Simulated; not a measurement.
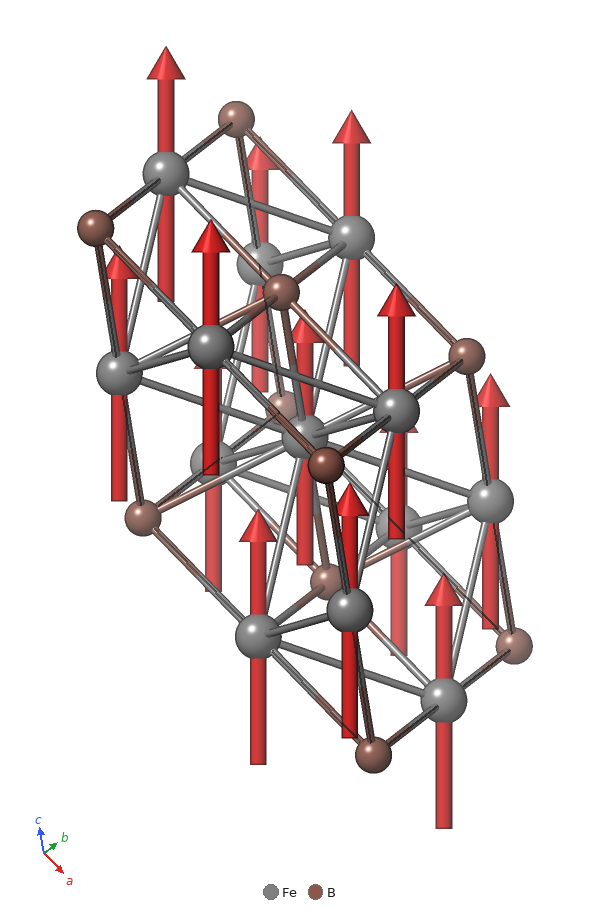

The figure gives a ball-and-stick picture of the atoms, viewed slightly off an axis. One simulation cell is framed, with atoms on its boundary repeated. Arrows are the site magnetic moments above 0.25 μB (those induced on non-metal atoms are left out); longer means larger, and red and blue are up and down (without spin-orbit coupling the axis itself is arbitrary).

This is the state reached for Fe₂B. Computational set-up: unnamed code, DFT PBEsol, scalar-relativistic, plane waves, PAW, wavefunction cutoff 420 eV, the zone sampled with 10×10×10 points, Gaussian smearing of 0.1 eV, collinear spins.

> Which kind of magnetic order is this?

Ferromagnetic (within this cell). Site moments: 4 Fe +1.8 μB. The net spin moment of the whole cell is 7.4 μB, including what lies between the atoms and on sites without an arrow.

The model was built from a structure as deposited in the Crystallography Open Database. It was relaxed with the program, DFT PBEsol, scalar-relativistic, plane waves, PAW under a constraint or pressure on the cell, so some stress remains.

At this level of theory the run's own cell isn't at rest (compressed, at 10 GPa), so its distances can differ from those at equilibrium, the more so the softer the solid, and its magnetic state may change on relaxation.

Run time: the run behind this (6 atoms in its input) needed 1.7 min on one thread of Intel Xeon 6975P-C (Granite Rapids), with a peak memory of 0.7 GiB. Launch command: `dft run input.yaml --threads 1 --pin off --max-ram 2560MiB --backend cpu --events-out ev --progress --plain --runs-dir out`. The host was shared, so the time is rough. The program was a development build.
